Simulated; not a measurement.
Ta$_{31}$Co (cell with a defect)

Input

```
crystal:
  lattice:
    - [6.6381247818, 0.0, 6.6381247818]
    - [0.0, -6.6381247818, 6.6381247818]
    - [6.6381247818, -6.6381247818, 0.0]
  atoms:
    - { symbol: Co, position: [0.0, 0.0, 0.5], spin: 3.0 }
    - { symbol: Ta, position: [0.0, 0.5, 0.5] }
    - { symbol: Ta, position: [0.125, 0.125, 0.625] }
    - { symbol: Ta, position: [0.125, 0.625, 0.625] }
    - { symbol: Ta, position: [0.25, 0.25, 0.75] }
    - { symbol: Ta, position: [0.25, 0.75, 0.75] }
    - { symbol: Ta, position: [0.375, 0.375, 0.875] }
    - { symbol: Ta, position: [0.375, 0.875, 0.875] }
    - { symbol: Ta, position: [0.0, 0.0, 0.0] }
    - { symbol: Ta, position: [0.0, 0.5, 0.0] }
    - { symbol: Ta, position: [0.125, 0.125, 0.125] }
    - { symbol: Ta, position: [0.125, 0.625, 0.125] }
    - { symbol: Ta, position: [0.25, 0.25, 0.25] }
    - { symbol: Ta, position: [0.25, 0.75, 0.25] }
    - { symbol: Ta, position: [0.375, 0.375, 0.375] }
    - { symbol: Ta, position: [0.5, 0.0, 0.5] }
    - { symbol: Ta, position: [0.375, 0.875, 0.375] }
    - { symbol: Ta, position: [0.5, 0.5, 0.5] }
    - { symbol: Ta, position: [0.625, 0.125, 0.625] }
    - { symbol: Ta, position: [0.625, 0.625, 0.625] }
    - { symbol: Ta, position: [0.75, 0.25, 0.75] }
    - { symbol: Ta, position: [0.75, 0.75, 0.75] }
    - { symbol: Ta, position: [0.875, 0.375, 0.875] }
    - { symbol: Ta, position: [0.875, 0.875, 0.875] }
    - { symbol: Ta, position: [0.5, 0.0, 0.0] }
    - { symbol: Ta, position: [0.5, 0.5, 0.0] }
    - { symbol: Ta, position: [0.625, 0.125, 0.125] }
    - { symbol: Ta, position: [0.625, 0.625, 0.125] }
    - { symbol: Ta, position: [0.75, 0.25, 0.25] }
    - { symbol: Ta, position: [0.75, 0.75, 0.25] }
    - { symbol: Ta, position: [0.875, 0.375, 0.375] }
    - { symbol: Ta, position: [0.875, 0.875, 0.375] }
basis:
  ecutwfc: 420
  xc_grid: 2
kpoints:
  mp_grid: { grid: [4, 4, 4], shift: [0.0, 0.0, 0.0] }
hamiltonian:
  xc: pbe
scf:
  occupations: { method: gaussian, width: 0.1 }
output:
  forces: true
  stress: false
  eigenvalues: true
  populations: true
  write_density: true
  write_potential: true
  elf: true
  volumetric_format: npy
magnetization:
  spin_polarized: true
relax:
  adjacent_minimum: "off"
  f_tol: 0.025
  max_steps: 45
```

Launched as:

```sh
dft run input.yaml --threads 4 --pin off --max-ram 10240MiB --backend cpu --events-out ev --progress --plain --runs-dir out
```

The fields are those of the run's last geometry, not of the input's.

The SCF solution may not be the lowest one; the program warned that a starting moment wasn't kept; spin-polarised, but the moments vanished.

Theory: DFT PBE, scalar-relativistic, plane waves, PAW.

Predict the valence pseudo-density and electron localisation function between the atoms.

Ta–Co (2.81 Å): ρ at the midpoint is about 0.26 e/Å³; the ELF is about 0.30 at the midpoint (no localised pair shows between them).
Ta–Ta (2.85 Å): ρ is about 0.31 e/Å³ halfway; the ELF is about 0.30 at the midpoint; no shared electron pair shows on this line.
Ta–Ta (2.90 Å): the density is about 0.29 e/Å³ at the midpoint; the ELF is about 0.30 at the midpoint.
Ta–Ta (2.94 Å): ρ at the midpoint is about 0.27 e/Å³; the ELF is about 0.30 at the midpoint.

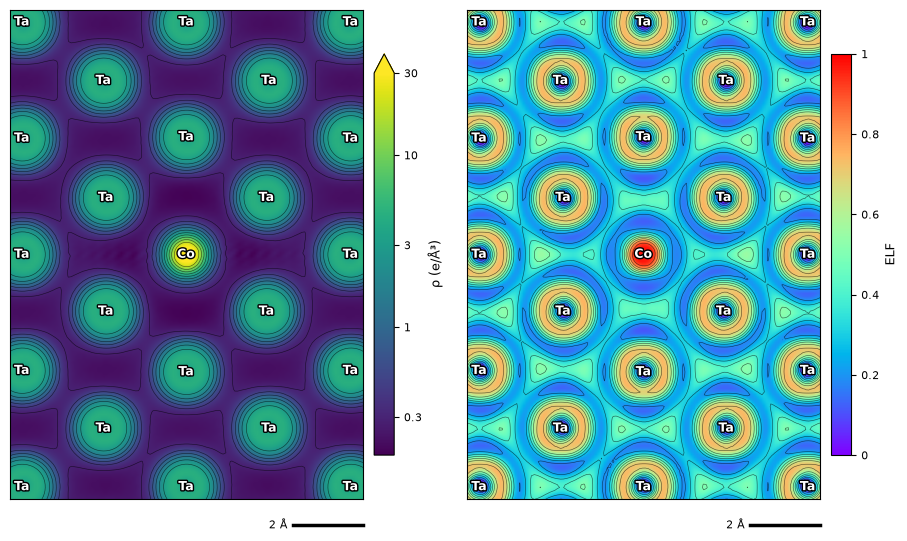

Computed valence pseudo-density and electron localisation function on the (11̄0) plane of the calculation cell, in this order. 

The density is the valence pseudo-density of a PAW calculation; it isn't the true density close to the nuclei.

Time and hardware: the PBE relaxation behind this (32 atoms in its input) took 11 min on 4 threads of Intel Xeon Platinum 8259CL (Skylake/Cascade Lake), with a peak memory of 4 GiB. The host was shared, and the program was a development build.
